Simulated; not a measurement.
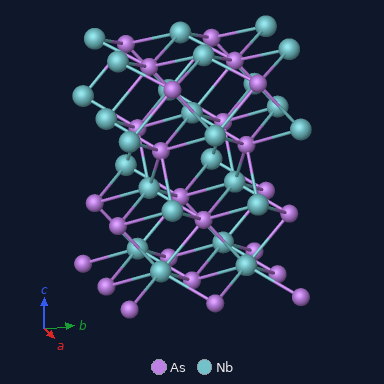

System: C on a slab of content NbAs. The picture shows the clean slab (repeated in the plane, vacuum cut away).

The given structure:
```xyz
8
Lattice="3.4393 0.0000 0.0000 0.0000 3.4393 0.0000 0.0000 0.0000 26.6395" Properties=species:S:1:pos:R:3 pbc="T T T"
As    0.0000    0.0000    8.5001
Nb    1.7196    1.7196    9.4448
As    1.7196    0.0000   11.3982
Nb    0.0000    1.7196   12.3429
As    1.7196    1.7196   14.2902
Nb    0.0000    0.0000   15.2455
As    0.0000    1.7196   17.2160
Nb    1.7196    0.0000   18.0147
```

How it was computed, with an electronic-structure code: adsorption at several starting sites on a slab cut from the named crystal, one adsorbate a surface cell, the lower planes held, the adsorption energy counts from the clean slab and the free, spin-polarised adsorbate, negative where bound, plane waves with PAW datasets, Γ-centred k mesh. Level: PBEsol, no spin polarisation.

```tsv
setting	value
crystal formula	NbAs
crystal space group number	109
Miller index h	0
Miller index k	0
Miller index l	1
top plane	Nb
bottom plane	As
planes	8
surface cell	(1, 1)
slab thickness as cut	9.64 Å
vacuum	17 Å
surface area	11.83 Å²
wave cutoff	420 eV
k mesh	8×8×1
occupations	Gaussian
smearing width	0.1 eV
boundary	dipole corrected
adsorbate	C
```

Sites are named by a rule of distances and placed in fractions of the cell vectors a and b; the slab's top layers relax too; key: 1 = top site at (0.50, 0.00); 2 = hollow site at (0.50, 0.50).

Describe the result: the adsorption energy of each starting site.

Among these starts the lowest is no. 2, at −6.211 eV; no. 1 is 1.419 eV higher. The height over highest slab atom, in Å, is 1.814 for no. 1 and 1.008 for no. 2. The dipole change, in e Å, is −0.169 for no. 1 and −0.124 for no. 2.

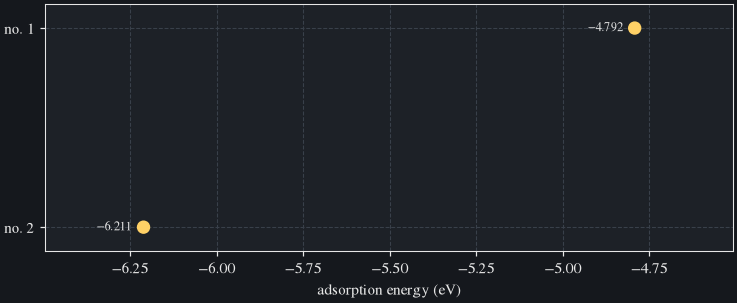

Caveats: xc potential rough in thin density.

Time and hardware: 3 timed runs behind this (PBEsol relaxation; inputs of 8 to 9 atoms) needed 1.7 to 3.5 min of wall time each, on 2 threads of Arm Neoverse V2. Launch command: `dft run input.yaml --threads 2 --pin off --max-ram 5120MiB --backend cpu --events-out ev --progress --plain --runs-dir out`. The hosts were shared with other jobs. The program was a development build.
